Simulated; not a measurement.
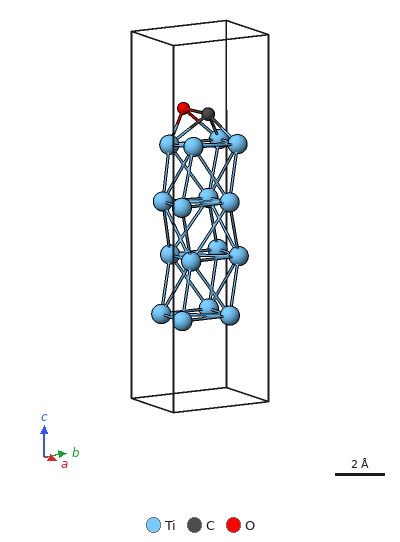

Figure 1. The structure as given in the input (ball-and-stick view of the cell of the calculation, with the vacuum cut short, seen slightly off an axis). An atom can appear more than once, as a periodic image.

# Ti$_{16}$CO: single-point calculation (part 1 of 2)

The run: single-point calculation of Ti$_{16}$CO (slab, 18 atoms in the cell). Method and program: DFT PBE+D3(BJ), scalar-relativistic, plane waves, PAW, no spin polarisation.

The structure derives from an entry of the Crystallography Open Database. It belongs to a series of runs on one base structure; here: the whole at its places in the relaxed adsorbed structure. Figures and captions count atoms from 1; the log counts them from 0 in places.

### The input
```yaml
crystal:
  lattice:
    - [5.772929951, 0.0, 0.0]
    - [-2.8864649755, 4.9995039918, 0.0]
    - [0.0, 0.0, 24.861123473]
  atoms:
    - { symbol: Ti, position: [0.3333333333, 0.1666666667, 0.3217875495] }
    - { symbol: Ti, position: [0.3333333333, 0.6666666667, 0.3217875495] }
    - { symbol: Ti, position: [0.8333333333, 0.1666666667, 0.3217875495] }
    - { symbol: Ti, position: [0.8333333333, 0.6666666667, 0.3217875495] }
    - { symbol: Ti, position: [0.1666666667, 0.3333333333, 0.4137802207] }
    - { symbol: Ti, position: [0.1666666667, 0.8333333333, 0.4137802207] }
    - { symbol: Ti, position: [0.6666666667, 0.3333333333, 0.4137802207] }
    - { symbol: Ti, position: [0.6666666667, 0.8333333333, 0.4137802207] }
    - { symbol: Ti, position: [0.350845371, 0.1754345053, 0.5090844487] }
    - { symbol: Ti, position: [0.3284313781, 0.6642481195, 0.5056204728] }
    - { symbol: Ti, position: [0.8290070614, 0.163884453, 0.5101004029] }
    - { symbol: Ti, position: [0.8287819024, 0.6652044683, 0.5100795137] }
    - { symbol: Ti, position: [0.1712081056, 0.3229268551, 0.5965520771] }
    - { symbol: Ti, position: [0.1707250846, 0.8476644282, 0.5965002931] }
    - { symbol: Ti, position: [0.6923871488, 0.3461003382, 0.6046832123] }
    - { symbol: Ti, position: [0.6535567759, 0.8270792051, 0.599763245] }
    - { symbol: C, position: [0.3260489506, 0.6630691356, 0.64499031] }
    - { symbol: O, position: [0.050896569, 0.5253152366, 0.6505838729] }
basis:
  ecutwfc: 420
kpoints:
  mp_grid: { grid: [4, 4, 1] }
hamiltonian:
  xc: pbe
  dispersion: d3bj
scf:
  occupations: { method: gaussian, width: 0.1 }
output:
  forces: true
  eigenvalues: true
  write_density: true
  volumetric_format: npy
efield:
  axis: 3
  dipole_correction: true
  ramp_width: 0.04
```

Run as:
```bash
dft run input.yaml --threads 4 --pin off --max-ram 10240MiB --backend cpu --events-out ev --progress --plain --runs-dir out
```

### Log
```
Engine: dft, x86_64-unknown-linux-gnu
Pseudopotentials: kind: paw
Pseudopotential: Ti, paw, valence charge 12, recommended cutoff 420 eV (normal), Ti.paw
Pseudopotential: C, paw, valence charge 4, recommended cutoff 420 eV (normal), C.paw
Pseudopotential: O, paw, valence charge 6, recommended cutoff 420 eV (normal), O.paw
Functional definition: PBE
  parameter kappa = 0.804
  parameter beta = 0.06672455060314922
  exchange = pbe_x(kappa = kappa, mu = beta*pi^2/3)
  correlation = pbe_c(beta = beta)
Crystal: 18 atoms, lattice volume = 717.536 Å³
Basis set: ecut = 420 eV, 14027 PW (Γ), exchange–correlation on 80×80×360 points (8 copies of the dense FFT grid, shifted against one another)
Bands: 122, of which v1, the nominal top of the filled ones, is band 101 counted from 1 (100 counted from 0)
Symmetry: 1 space group operations
Space group: P1 (ITA 1), of the structure as read, at distance tolerance 9.0e-5 Å
k-points: 10 of 16 (time reversal used)
Non-local potential: Ti, projectors of the file, l = 0: 3, l = 1: 2, l = 2: 3, l = 3: 1
Non-local potential: C, projectors of the file, l = 0: 2, l = 1: 2, l = 2: 1
Non-local potential: O, projectors of the file, l = 0: 2, l = 1: 2, l = 2: 1
PAW form: soft (Blöchl's): semilocal exchange-correlation on the pseudo side does not see the compensation charge
PAW one-centre angular grid: Ti, 590 points (default); XC on 64 Gauss nodes
PAW one-centre angular grid: C, 110 points (default); XC on 64 Gauss nodes
PAW one-centre angular grid: O, 110 points (default); XC on 64 Gauss nodes
Initial density: superposition of atomic densities (neutral atoms: chi_scale 0, normalization atom), corrected by the library's trained network
Initial wavefunctions: pseudopotential atomic-orbital guess
Functional: x = pbe(κ = 0.804, μ = 0.2195149727645171), c = pbe(β = 0.06672455060314922)
SCF iter   1: F=—  HF=-40814.948802 eV  |F-HF|=—  |Δ(HF+E_count)|=         —  Δρ=9.88e-3  dr2=1.11e1  ethr=1.77e-3  p=0.012 e·Å  D=3.08e-3 V/Å  ΔV_dip=-0.08 eV  dr2_dipole=4.97e0  V_vac-E_F(+/−)=4.18/4.26 eV  ⟨swp⟩=8.8  Hψ=5496  notcnv=0
efield: sawtooth ramp at fractional position 0.9662 (placed from the atoms, in the widest stretch of the axis that holds none; the zero of the levels goes with the place), width 0.0400; the density the first Hamiltonian is built on has a dipole p = 0.012 e·Å; the dipole correction subtracts the counter field D = 3.08e-3 V/Å, which shifts the + side's vacuum level by -0.08 eV against the − side's; the planar-averaged density in the ramp window peaks in size at 6.1e-5 e/Å³
preconditioner: auto → LDOS  [metal: Δε(μ)=0.005 eV  Ē_g=2.956 eV  σ=0.100 eV  W_gap=0.03  n_scr=124 (ndim 8)  ℏωp=11.8 eV  f_vac=0.548  D(μ)=26.82/eV (n_scr^D=230)  β→1.0]
SCF iter   2: F=—  HF=-40814.826647 eV  |F-HF|=—  |Δ(HF+E_count)|=   1.22e-1  Δρ=4.23e-3  dr2=3.41e-1  ethr=1.77e-3  p=-0.028 e·Å  D=-7.01e-3 V/Å  ΔV_dip=0.17 eV  dr2_dipole=7.18e-2  V_vac-E_F(+/−)=4.63/4.45 eV  ⟨swp⟩=2.0  Hψ=1550  notcnv=0  defer=58
SCF iter   3: F=—  HF=-40814.805075 eV  |F-HF|=—  |Δ(HF+E_count)|=   2.16e-2  Δρ=1.38e-3  dr2=4.55e-2  ethr=1.69e-4  p=-0.011 e·Å  D=-2.89e-3 V/Å  ΔV_dip=0.07 eV  dr2_dipole=1.06e-2  V_vac-E_F(+/−)=4.56/4.48 eV  ⟨swp⟩=2.2  Hψ=1899  notcnv=0  defer=63
SCF iter   4: F=—  HF=-40814.800722 eV  |F-HF|=—  |Δ(HF+E_count)|=   4.35e-3  Δρ=3.65e-4  dr2=3.97e-3  ethr=2.25e-5  p=-0.014 e·Å  D=-3.63e-3 V/Å  ΔV_dip=0.09 eV  dr2_dipole=6.65e-4  V_vac-E_F(+/−)=4.59/4.50 eV  ⟨swp⟩=2.9  Hψ=1781  notcnv=0  defer=63
SCF iter   5: F=—  HF=-40814.800755 eV  |F-HF|=—  |Δ(HF+E_count)|=   3.35e-5  Δρ=1.65e-4  dr2=3.22e-4  ethr=1.96e-6  p=-0.012 e·Å  D=-3.10e-3 V/Å  ΔV_dip=0.08 eV  dr2_dipole=3.39e-7  V_vac-E_F(+/−)=4.59/4.52 eV  ⟨swp⟩=2.5  Hψ=1594  notcnv=0  defer=63
SCF iter   6: F=—  HF=-40814.800816 eV  |F-HF|=—  |Δ(HF+E_count)|=   6.08e-5  Δρ=6.22e-5  dr2=3.43e-5  ethr=1.59e-7  p=-0.011 e·Å  D=-2.85e-3 V/Å  ΔV_dip=0.07 eV  dr2_dipole=3.40e-6  V_vac-E_F(+/−)=4.60/4.53 eV  ⟨swp⟩=2.2  Hψ=1549  notcnv=0  defer=63
SCF iter   7: F=—  HF=-40814.800955 eV  |F-HF|=—  |Δ(HF+E_count)|=   1.39e-4  Δρ=2.60e-5  dr2=6.16e-6  ethr=1.70e-8  p=-0.011 e·Å  D=-2.65e-3 V/Å  ΔV_dip=0.07 eV  dr2_dipole=1.14e-7  V_vac-E_F(+/−)=4.60/4.53 eV  ⟨swp⟩=3.7  Hψ=2383  notcnv=0  defer=46
SCF iter   8: F=—  HF=-40814.800959 eV  |F-HF|=—  |Δ(HF+E_count)|=   3.83e-6  Δρ=9.36e-6  dr2=1.18e-6  ethr=3.05e-9  p=-0.010 e·Å  D=-2.54e-3 V/Å  ΔV_dip=0.06 eV  dr2_dipole=1.38e-8  V_vac-E_F(+/−)=4.60/4.53 eV  ⟨swp⟩=2.1  Hψ=1528  notcnv=0  defer=46
SCF iter   9: F=—  HF=-40814.800960 eV  |F-HF|=—  |Δ(HF+E_count)|=   8.90e-7  Δρ=4.18e-6  dr2=2.15e-7  ethr=5.82e-10  p=-0.010 e·Å  D=-2.51e-3 V/Å  ΔV_dip=0.06 eV  dr2_dipole=4.51e-10  V_vac-E_F(+/−)=4.60/4.53 eV  ⟨swp⟩=2.1  Hψ=1490  notcnv=0  defer=46
SCF iter  10: F=-40814.800960 eV  HF=-40814.800960 eV  |F-HF|=3.25e-8  |Δ(HF+E_count)|=   1.35e-7  Δρ=1.72e-6  dr2=3.13e-8  ethr=4.95e-11  p=-0.010 e·Å  D=-2.49e-3 V/Å  ΔV_dip=0.06 eV  dr2_dipole=2.89e-10  V_vac-E_F(+/−)=4.60/4.53 eV  ⟨swp⟩=15.1  Hψ=4859  notcnv=0
SCF 1 converged in 10 iterations: F = -40814.800960 eV  dr2 = 3.13e-8
  greatest PAW one-centre occupation: 0.999 electrons in one spin orbital (limit 2), on the Ti atom at site 9 (counted from 0), in its partial waves of l = 0
```

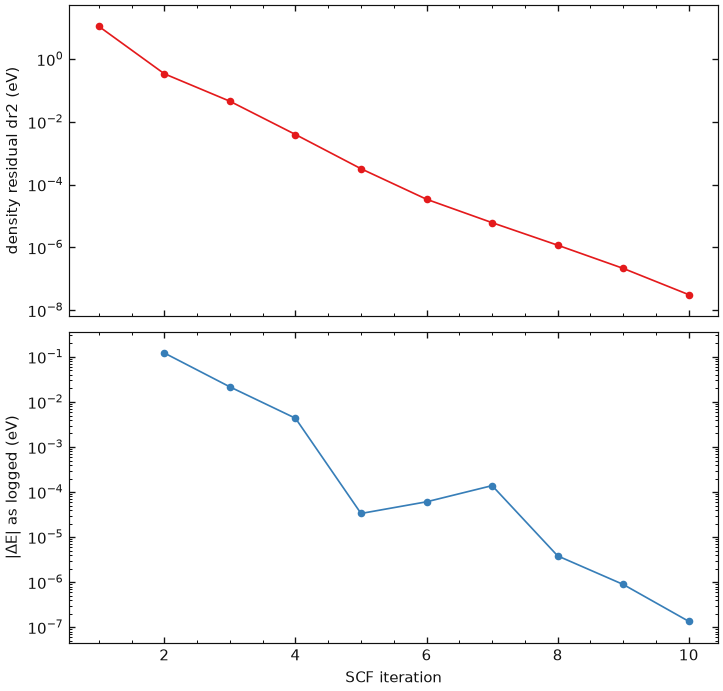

Figure 2. Convergence of the self-consistent field: density residual dr2 and size of the energy change against the SCF iteration. The residual falls at every step.

```
SCF converged after 10 iterations
Free energy (F): -40814.800960 eV
Harris-Foulkes:  -40814.800960 eV  (|F-HF|=3.25e-8)
Internal energy: -40814.680908 eV  (E = F + TS)
E sigma→0 (E₀):  -40814.740934 eV
Entropy (-TS):   -0.120053 eV (-6.670 meV/atom)
Fermi energy:    2.726361 eV
Dipole field:    D = -0.002481 V/Å  (p = -0.009840 e·Å, saw-weighted, corrected)
Work function:   Φ+ = 4.5955 eV   Φ− = 4.5338 eV
Levels:          The Fermi level and band energies are counted from a zero that moves with the ramp; work functions are not
--- Per-component energies (eV) ---
  E_band       = -4633.161662
  E_kinetic    = 4628.304828
  E_local      = -216275.390716  (includes V_loc(G=0)·N_el)
  E_nonlocal   = 209.462221
  E_hartree    = 105843.354242
  E_xc         = -1678.735444
  E_vxc        = -2101.177395  (∫ρ·V_xc dr)
  E_paw        = -17021.251216  (= ΣΔE_a)
  E_vpaw       = -2780.886920  (= ΣTr[D̂ρ^β])
  E_aug_tail   = 0.004260  (compensation charges beyond the density's cutoff)
  E_efield     = 0.000012  (sawtooth field / dipole correction)
  E_vefield    = -0.199246  (∫n·V_field dr)
  E_ewald      = 83487.372256
  E_disp       = -7.801351  (pairwise vdW)
  E_smearing   = -0.120053  (= −TS)
  E_closure    = 0.000000  (closes the sum)
  Σ components = -40814.800960   (vs F -40814.800960, Δ=0.00e0)
--- Forces (eV/Å), atoms counted from 1 ---
  atom   1  Ti    -0.03224206    -0.01830525     0.49630564
  atom   2  Ti     0.01806919     0.01049387     0.47675061
  atom   3  Ti     0.02079347    -0.01510470     0.47138974
  atom   4  Ti    -0.00251608     0.02576293     0.47117425
  atom   5  Ti    -0.01916829     0.01659077    -0.56052205
  atom   6  Ti     0.00376883    -0.02630634    -0.56152927
  atom   7  Ti     0.08957755     0.05156431    -0.36767372
  atom   8  Ti    -0.07675350    -0.04352849    -0.42536055
  atom   9  Ti    -0.00580141    -0.00885201    -0.00462611
  atom  10  Ti     0.00210224     0.00051902     0.00304324
  atom  11  Ti    -0.00050367     0.00480290    -0.00230748
  atom  12  Ti    -0.00163009    -0.00293414    -0.00007930
  atom  13  Ti    -0.00367603     0.00061352    -0.00158979
  atom  14  Ti    -0.00028423     0.01444619    -0.00187651
  atom  15  Ti    -0.00163151     0.00049761     0.00238852
  atom  16  Ti     0.01604663    -0.00625755     0.00266815
  atom  17  C     -0.00262186    -0.00320453     0.00073881
  atom  18  O     -0.00350966    -0.00078573     0.00114146
  max |Σ_I F_I| component: 3.56e-5 eV/Å
--- Band table (eV; the first three rows and the last of 10) ---
```

Timing: the PBE+D3(BJ) single point behind this (18 atoms in its input) took 9.4 s (wall time) on 4 threads of AMD EPYC 9R45 (Zen 5), with a peak memory of 2.1 GiB. The host was shared, so the time is rough. The program was a development build.
